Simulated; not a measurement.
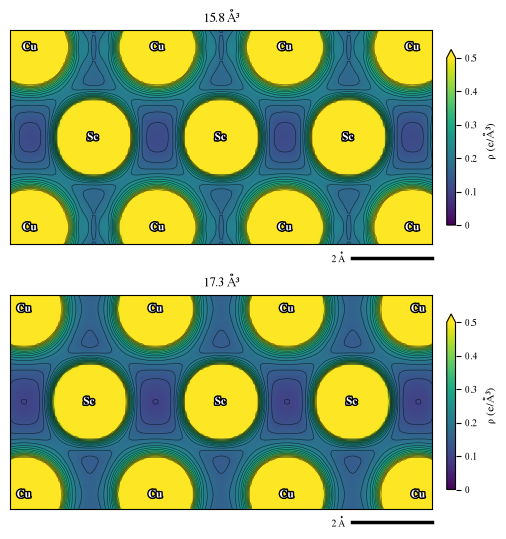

ScCu. The valence pseudo-density of cells scaled evenly to different volumes (given per atom above each panel), on the (110) plane of each (indices in the axes of the cell below), at one length scale and on one colour scale.

These are results of Kohn-Sham DFT of a periodic cell, PBEsol, built-in PAW, not measurements.

In a PAW calculation such maps are meaningful between the atoms, not at the nuclei.

The largest cell:

```yaml
crystal:
  lattice:
    - [3.25600, 0.00000, 0.00000]
    - [0.00000, 3.25600, 0.00000]
    - [0.00000, 0.00000, 3.25600]
  atoms:
    - { symbol: Cu, position: [0.00000, 0.00000, 0.00000] }
    - { symbol: Sc, position: [0.50000, 0.50000, 0.50000] }
```

| volume (Å³/atom) | Sc–Cu contact in the plane (Å) | ρ at its midpoint (e/Å³) | pressure (GPa) | 
| --- | --- | --- | --- |
| 15.77 | 2.736 | 0.214 | 5.0 | 
| 16.20 | 2.761 | ? | ? | 
| 17.26 | 2.820 | 0.190 | −4.2 | 

Question: What values belong in the row with question marks?

Answer: Over the known rows ln ρ falls by 1.42 per Å of Sc–Cu distance (the line through the two), which gives 0.207 e/Å³ at 2.761 Å; the calculation gives 0.207 e/Å³. For the pressure, a straight line in volume between the neighbouring rows gives 2.3 GPa; the calculation gives 2.0, lower because pressure rises ever faster on compression.

Wall times with 2 atoms in the input: PBEsol band structure, 1 s; PBEsol cell relaxation (2 runs), 4.2 s each. They ran on 2 threads of Arm Neoverse V2. Launch command: `dft run input.yaml --threads 2 --pin off --max-ram 5632MiB --backend cpu --events-out ev --progress --plain --runs-dir out`. The times give a sense of scale, and aren't a controlled comparison. The hosts were shared with other jobs. The program was a development build.
